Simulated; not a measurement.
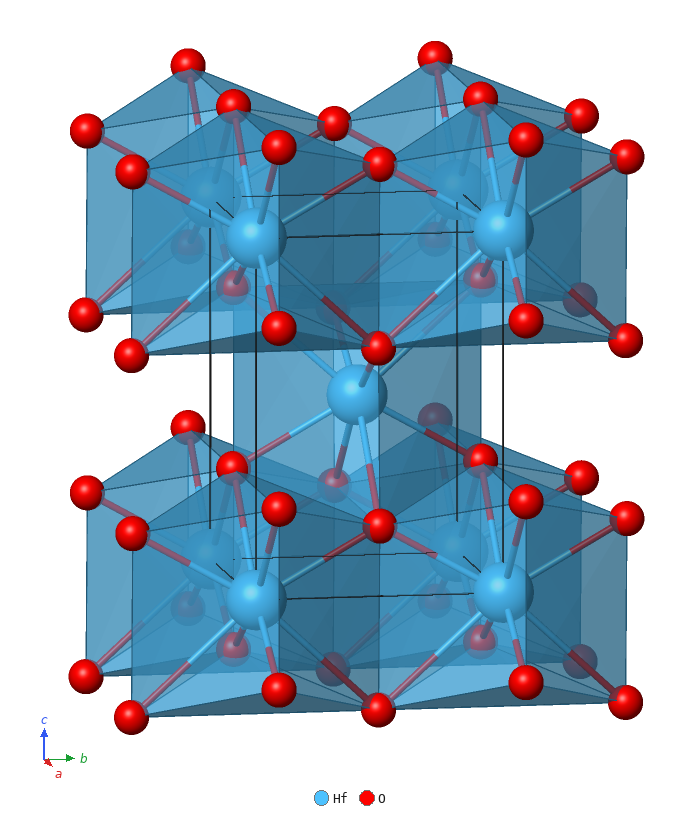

We look at a polyhedral model of the crystal slightly off an axis. The outline marks the conventional unit cell. Some neighbours outside the box are added.

HfO$_{2}$, space group Pm (No. 6), a = 3.60 Å, b = 3.60 Å, c = 5.26 Å, α = 90.00°, β = 90.00°, γ = 90.00°.

Method used: unnamed code, DFT PBE, scalar-relativistic, plane waves, PAW. It ran with plane waves to 420 eV, k-points on a 6×6×4 grid, Gaussian smearing of 0.05 eV, no spin polarisation.

Metal or not?

An insulator at this level, with a gap of 4.69 eV on the k-mesh (the true edges may lie between mesh points, so the gap can be somewhat smaller).

Give the pressure and its sign.

The computed pressure is 1.8 GPa (compressed: it would expand). The stress isn't hydrostatic: its largest component is 3.2 GPa in size.

The model was built from a structure listed in the Materials Project. The cell was then strained or its atoms displaced on purpose. It was run through an electronic-structure code as a DFT input.

At this level of theory the cell isn't at rest (force components up to 2.1 eV/Å), so its distances can differ from those at equilibrium, the more so the softer the solid.

Run time: the PBE single point behind this (6 atoms in its input) took 13 s of wall time on one thread of Arm Neoverse V2, with a peak memory of 0.37 GiB. The command was `dft run input.yaml --threads 1 --pin off --max-ram 2560MiB --backend cpu --events-out ev --progress --plain --runs-dir out`. The host was shared, so the time is rough. The program was a development build.
